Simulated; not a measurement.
# HfO2 (P2_1/c): relaxation of cell and atoms with r2SCAN+D4

Aim: the relaxation of cell and atoms of HfO2 with r2SCAN+D4.

Program: an electronic-structure code. These are calculated values, not measurements. Logs are shortened: lines on timing, memory, paths and dates and some standing lists are left out, and cuts for length are marked.

**1. The structure**

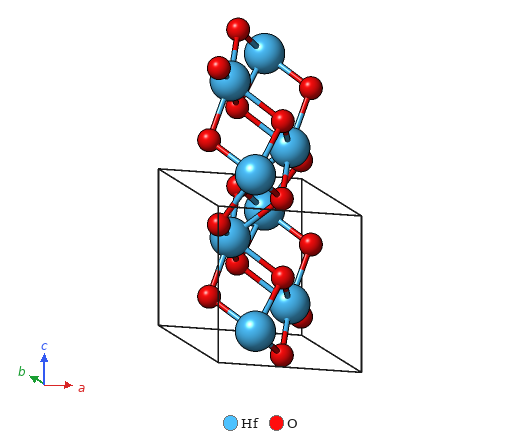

The structure, seen slightly off an axis (hafnium blue, oxygen red).

**2. Relaxation of cell and atoms, r2SCAN+D4**

The input, input.yaml:

```yaml
crystal:
  lattice:
    - [5.118, 0.0, 0.0]
    - [0.0, 5.1857, 0.0]
    - [-0.8586630598, 0.0, 5.2138671406]
  atoms:
    - { symbol: Hf, position: [0.2755, 0.4603, 0.708] }
    - { symbol: Hf, position: [0.7245, 0.9603, 0.792] }
    - { symbol: Hf, position: [0.7245, 0.5397, 0.292] }
    - { symbol: Hf, position: [0.2755, 0.0397, 0.208] }
    - { symbol: O, position: [0.0742, 0.1684, 0.8467] }
    - { symbol: O, position: [0.9258, 0.6684, 0.6533] }
    - { symbol: O, position: [0.9258, 0.8316, 0.1533] }
    - { symbol: O, position: [0.0742, 0.3316, 0.3467] }
    - { symbol: O, position: [0.4487, 0.7419, 0.9801] }
    - { symbol: O, position: [0.5513, 0.2419, 0.5199] }
    - { symbol: O, position: [0.5513, 0.2581, 0.0199] }
    - { symbol: O, position: [0.4487, 0.7581, 0.4801] }
hamiltonian:
  xc: r2scan
  pseudopotentials: { kind: paw }
  dispersion: d4
kpoints:
  mp_grid: { grid: [5, 5, 5] }
scf:
  occupations: { method: fermi_dirac, width: 0.05 }
output:
  forces: true
  stress: true
  write_density: true
  write_potential: true
  elf: true
  volumetric_format: npy
relax:
  f_tol: 0.01
  max_steps: 40
  cell: { stress_tol: 0.05 }
```

Potentials or basis: built-in PAW.

Command:

```bash
> dft run input.yaml --threads 2 --pin off --max-ram 5120MiB --backend cpu --events-out ev --progress --plain --runs-dir out
```

The log of the run:

```text
Warning: RAYON_NUM_THREADS=2 ignored (pool sized by the plan → 2); use --threads N
Engine: dft, x86_64-unknown-linux-gnu
Pseudopotentials: kind: paw
Pseudopotential: Hf, paw, valence charge 26, recommended cutoff 500 eV (meta_gga), Hf.paw
Pseudopotential: O, paw, valence charge 6, recommended cutoff 500 eV (meta_gga), O.paw
Functional definition: r2SCAN
  parameter k0 = 0.174
  parameter k1 = 0.065
  parameter a1 = 4.9479
  exchange = r2scan_x(k0 = k0, k1 = k1, a1 = a1)
  correlation = r2scan_c
Crystal: 12 atoms, lattice volume = 138.378 Å³
Basis set: ecut = 500 eV, 3541 PW (Γ), exchange–correlation on 160×160×160 points (64 copies of the dense FFT grid, shifted against one another)
[... 144 lines left out ...]
  k-point 0: bands = ["-48.0329", "-48.0115", "-48.0082", "-48.0075", "-16.4791", "-16.4457", "-16.4236", "-16.2133", "-16.1406", "-16.0959", "-16.0714", "-16.0317", "-15.9995", "-15.9973", "-15.9407", "-15.8879", "-5.2546", "-3.9570", "-3.7806", "-3.7799", "-3.2566", "-3.2361", "-3.0938", "-2.9977", "3.6000", "3.6117", "3.6146", "3.6146", "3.6216", "3.6239", "3.6349", "3.6349", "3.6375", "3.6401", "3.6424", "3.6460", "3.6461", "3.6463", "3.6518", "3.6533", "3.6595", "3.6603", "3.6644", "3.6664", "3.6669", "3.6765", "3.6774", "3.6871", "3.6912", "3.7086", "3.7170", "3.7442", "8.3414", "8.4196", "8.9747", "9.1349", "9.2195", "9.6007", "10.4011", "10.6638", "10.8223", "11.0279", "11.0695", "11.2641", "11.7774", "11.9113", "11.9491", "11.9802", "12.1713", "12.6953", "12.7233", "12.8392", "13.2955", "13.3615", "13.6641", "13.8617", "18.8996", "19.5553", "19.6234", "19.9638", "20.1389", "20.3591", "20.8036", "20.8574", "20.9754", "21.1694", "21.7451", "21.9016", "22.1319", "22.4692", "22.8247", "23.3137"]
  k-point 1: bands = ["-48.0308", "-48.0132", "-48.0082", "-48.0080", "-16.4519", "-16.4034", "-16.4023", "-16.2397", "-16.1735", "-16.0799", "-16.0698", "-16.0521", "-16.0032", "-15.9887", "-15.9473", "-15.9273", "-5.0985", "-3.9166", "-3.8389", "-3.7711", "-3.3425", "-3.2331", "-3.1583", "-3.0203", "3.5989", "3.6084", "3.6125", "3.6175", "3.6191", "3.6249", "3.6354", "3.6357", "3.6386", "3.6412", "3.6420", "3.6433", "3.6452", "3.6497", "3.6503", "3.6551", "3.6589", "3.6607", "3.6614", "3.6677", "3.6677", "3.6717", "3.6844", "3.6854", "3.6940", "3.7075", "3.7145", "3.7358", "8.4472", "8.6258", "9.1887", "9.2345", "9.4011", "9.6908", "10.2318", "10.5591", "10.6146", "10.9309", "11.1962", "11.3255", "11.5280", "11.7955", "11.9379", "12.1152", "12.2379", "12.4626", "12.5726", "12.9844", "13.0222", "13.3085", "13.5367", "13.7355", "18.9593", "19.3969", "19.5495", "20.0337", "20.3251", "20.3722", "20.9246", "21.0307", "21.2231", "21.3108", "21.5705", "21.9142", "22.3413", "22.5716", "22.7254", "23.3657"]
  k-point 2: bands = ["-48.0252", "-48.0184", "-48.0083", "-48.0083", "-16.3770", "-16.3512", "-16.3160", "-16.2717", "-16.2593", "-16.1412", "-16.0485", "-16.0398", "-16.0215", "-15.9953", "-15.9753", "-15.9627", "-4.6871", "-4.1802", "-3.8242", "-3.7664", "-3.3477", "-3.2782", "-3.2224", "-3.1102", "3.5977", "3.6006", "3.6168", "3.6173", "3.6205", "3.6272", "3.6298", "3.6347", "3.6373", "3.6397", "3.6416", "3.6437", "3.6483", "3.6491", "3.6515", "3.6520", "3.6572", "3.6602", "3.6613", "3.6630", "3.6757", "3.6780", "3.6871", "3.6923", "3.6988", "3.7038", "3.7082", "3.7154", "8.7741", "9.1470", "9.1906", "9.5168", "9.8298", "9.9397", "10.1036", "10.1538", "10.3229", "10.9674", "11.1251", "11.1561", "11.3156", "11.6267", "11.6463", "12.1493", "12.1545", "12.3986", "12.5682", "12.8530", "13.0659", "13.1766", "13.2976", "13.4691", "19.0732", "19.2143", "19.6065", "19.7663", "20.4873", "20.5860", "21.1196", "21.1626", "21.3336", "21.4217", "22.0329", "22.1108", "22.2865", "22.6414", "23.1254", "23.3300"]
  k-point 38: bands = ["-48.0219", "-48.0184", "-48.0106", "-48.0092", "-16.4401", "-16.4125", "-16.3606", "-16.3167", "-16.1809", "-16.1159", "-16.0538", "-16.0245", "-15.9946", "-15.9848", "-15.9474", "-15.9281", "-4.5048", "-4.2316", "-3.8750", "-3.8415", "-3.3996", "-3.3257", "-3.1166", "-3.1094", "3.6045", "3.6115", "3.6149", "3.6184", "3.6215", "3.6272", "3.6308", "3.6353", "3.6362", "3.6421", "3.6435", "3.6450", "3.6472", "3.6492", "3.6536", "3.6554", "3.6582", "3.6588", "3.6627", "3.6641", "3.6715", "3.6735", "3.6778", "3.6811", "3.6881", "3.6925", "3.7070", "3.7216", "8.9810", "9.2236", "9.3883", "9.5546", "9.6930", "9.7762", "9.9950", "10.0615", "10.5706", "10.9240", "11.0989", "11.3812", "11.4605", "11.5684", "11.9518", "12.1661", "12.2602", "12.5030", "12.5928", "12.6638", "12.8762", "12.9262", "13.0294", "13.2016", "19.0402", "19.1763", "19.6231", "19.8610", "20.2563", "20.3358", "20.6548", "20.8237", "21.0090", "21.3025", "21.8994", "22.1667", "22.5151", "22.6302", "23.1670", "23.7269"]
--- Relaxed structure (6 steps of the walk, 6 accepted, 1 SCFs on fresh bases) ---
  F+E_penalty+E_count = -67506.60523025 eV   max|allowed force component| = 1.396e-3 eV/Å   (the final SCF, on the basis selected at the relaxed cell)
  cell:  # Å, volume = 137.6169 Å³
    - [5.102041721133661, -1.2862282647978073e-33, -0.0028934091712030595]
    - [-1.1584656421086538e-33, 5.178477382299884, 4.634148065493821e-33]
    - [-0.8589332955251922, 4.8751139314579355e-33, 5.209142579788192]
  atoms:
    - { symbol: Hf, position: [0.27639037118359344, 0.45833041879672065, 0.7082479268944454] }
    - { symbol: Hf, position: [0.7236096288164067, 0.9583304187967209, 0.7917520731055546] }
    - { symbol: Hf, position: [0.7236096288164066, 0.5416695812032793, 0.2917520731055545] }
    - { symbol: Hf, position: [0.27639037118359344, 0.04166958120327931, 0.2082479268944455] }
    - { symbol: O, position: [0.07137391697293677, 0.1636746483727982, 0.8417700605627454] }
    - { symbol: O, position: [0.9286260830270628, 0.6636746483727983, 0.6582299394372544] }
    - { symbol: O, position: [0.928626083027063, 0.8363253516272015, 0.15822993943725444] }
    - { symbol: O, position: [0.07137391697293677, 0.33632535162720184, 0.34177006056274556] }
    - { symbol: O, position: [0.44747297304911915, 0.7420037645031748, 0.9791869601359416] }
    - { symbol: O, position: [0.5525270269508807, 0.24200376450317473, 0.5208130398640584] }
    - { symbol: O, position: [0.5525270269508809, 0.2579962354968253, 0.020813039864058445] }
    - { symbol: O, position: [0.44747297304911915, 0.7579962354968253, 0.47918696013594153] }
```

rho_z.tsv:

```text
# z_ang	rho[e/angstrom^3]
# format = dft-planar-average/11
# lattice	5.102041721	-0.000000000	-0.002893409
# lattice	-0.000000000	5.178477382	0.000000000
# lattice	-0.858933296	0.000000000	5.209142580
# sites	12
# site	72	0.801817479	2.373453707	3.688564723
# site	72	3.011824299	4.962692399	4.122255738
# site	72	3.441290946	2.805023675	1.517684448
# site	72	1.231284127	0.215784984	1.083993433
# site	8	-0.358871630	0.847585465	4.384693751
# site	8	4.172513408	3.436824156	3.426126710
# site	8	4.601980056	4.330891918	0.821555420
# site	8	0.070595018	1.741653226	1.780122461
# site	8	1.441969495	3.842449712	5.099429765
# site	8	2.371672283	1.253211021	2.711390695
# site	8	2.801138931	1.336027670	0.106819405
# site	8	1.871436143	3.925266361	2.494858475
0.000000	6.462689e-1
0.131987	6.364664e-1
0.263974	6.222604e-1
0.395961	6.427243e-1
0.527948	7.381314e-1
0.659935	9.243914e-1
[... 32 lines left out ...]
5.015508	6.222604e-1
5.147495	6.364664e-1
```

v_z.tsv:

```text
# z_ang	v_es[eV]	v_tot[eV]
# format = dft-planar-average/11
# xc	r2scan
# density_cutoff_ev	2000
# datasets	Hf=:simpson_from_first_knot:soft:shift=0	O=:simpson_from_first_knot:soft:shift=0
# lattice	5.102041721	-0.000000000	-0.002893409
# lattice	-0.000000000	5.178477382	0.000000000
# lattice	-0.858933296	0.000000000	5.209142580
# sites	12
# site	72	0.801817479	2.373453707	3.688564723
# site	72	3.011824299	4.962692399	4.122255738
# site	72	3.441290946	2.805023675	1.517684448
# site	72	1.231284127	0.215784984	1.083993433
# site	8	-0.358871630	0.847585465	4.384693751
# site	8	4.172513408	3.436824156	3.426126710
# site	8	4.601980056	4.330891918	0.821555420
# site	8	0.070595018	1.741653226	1.780122461
# site	8	1.441969495	3.842449712	5.099429765
# site	8	2.371672283	1.253211021	2.711390695
# site	8	2.801138931	1.336027670	0.106819405
# site	8	1.871436143	3.925266361	2.494858475
0.000000	1.198330e1	6.869934e-1
0.131987	1.190802e1	5.630414e-1
0.263974	1.152433e1	1.929168e-2
0.395961	1.094529e1	-7.792079e-1
0.527948	1.031926e1	-1.549029e0
0.659935	9.511072e0	-2.532429e0
[... 32 lines left out ...]
5.015508	1.152433e1	1.929168e-2
5.147495	1.190802e1	5.630414e-1
```

Run time: 3.3 min. Hardware: 2 threads of Intel Xeon Platinum 8259CL at 2.50GHz (Skylake/Cascade Lake), shared host; peak memory 1.1 GiB.

Results:

```yaml
Free_energy: -67506.6052 eV
Relaxed_volume: 11.47 Å³/atom
Relaxed_cell: a = 5.102 Å, b = 5.178 Å, c = 5.279 Å, α = 90.00°, β = 99.40°, γ = 90.00°
Space_group_after_relaxing: P2_1/c (No. 14)
Energy_gained_by_relaxing: 2.4 meV/atom
Ionic_steps: 7
Pressure_after_relaxing: 0.0 GPa
Band_gap_on_the_k_mesh: 4.66 eV, indirect (least direct gap 4.72 eV)
```

The path:
```csv
step,energy change (eV),largest force (eV/Å),volume (Å³)
1,0.0000,0.4587,138.38
2,-0.0027,0.2554,137.50
3,-0.0268,0.0729,137.72
4,-0.0283,0.0820,137.74
5,-0.0290,0.0184,137.62
6,-0.0291,0.0018,137.62
7,-0.0287,0.0018,137.62
```

Final structure:
```xyz
12
Lattice="5.1020 0.0000 -0.0029 0.0000 5.1785 0.0000 -0.8589 0.0000 5.2091" Properties=species:S:1:pos:R:3 pbc="T T T"
Hf    0.8018    2.3735    3.6886
Hf    3.0118    4.9627    4.1223
Hf    3.4413    2.8050    1.5177
Hf    1.2313    0.2158    1.0840
O    -0.3589    0.8476    4.3847
O     4.1725    3.4368    3.4261
O     4.6020    4.3309    0.8216
O     0.0706    1.7417    1.7801
O     1.4420    3.8424    5.0994
O     2.3717    1.2532    2.7114
O     2.8011    1.3360    0.1068
O     1.8714    3.9253    2.4949
```

Levels at points of the mesh, in eV from the valence-band top:
```tsv
k point	band 74	band 75	band 76	band 77	band 78	band 79
(0.00, 0.00, 0.00)	-0.50	-0.20	0.00	5.04	5.69	5.76
```

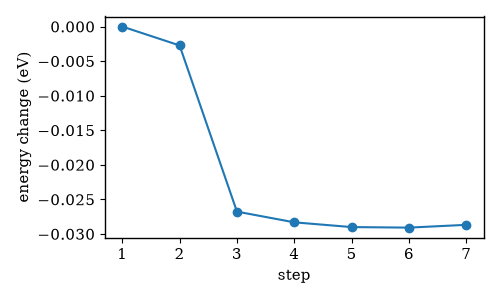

Energy along the run.

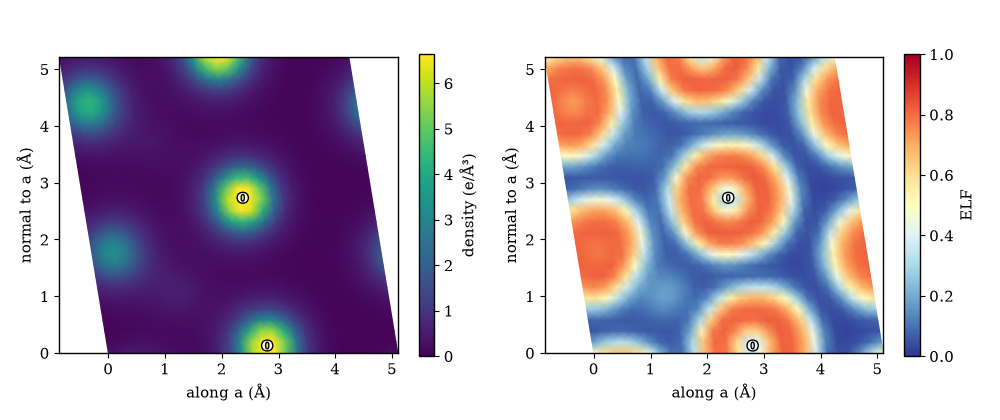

Density (left) and ELF (right) in the ac plane at y = 0.242 (fractional), which holds O. Only atoms in the plane are labelled; the density scale stops at 6.64 e/Å³. Both are smooth PAW fields of the valence electrons: close to the nuclei they are not physical.

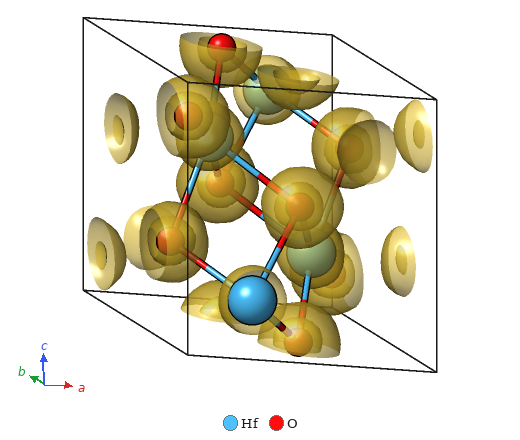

Surface of ELF = 0.78, just under the lower of the main maxima, in one cell; it is cut at the cell's faces.

Maxima of ELF: 0.84 in the shell around O, 0.6 Å from O.

Caveat: odd divisions of the mesh miss points on the zone boundary, where band edges often lie, so the gap on the mesh can be too wide; the plane-wave basis is chosen anew once the cell has moved, so the energies of steps on either side of that aren't comparable; spin-orbit coupling is left out, which moves the levels of the heavy elements. Zero-point motion and thermal expansion aren't in these numbers.
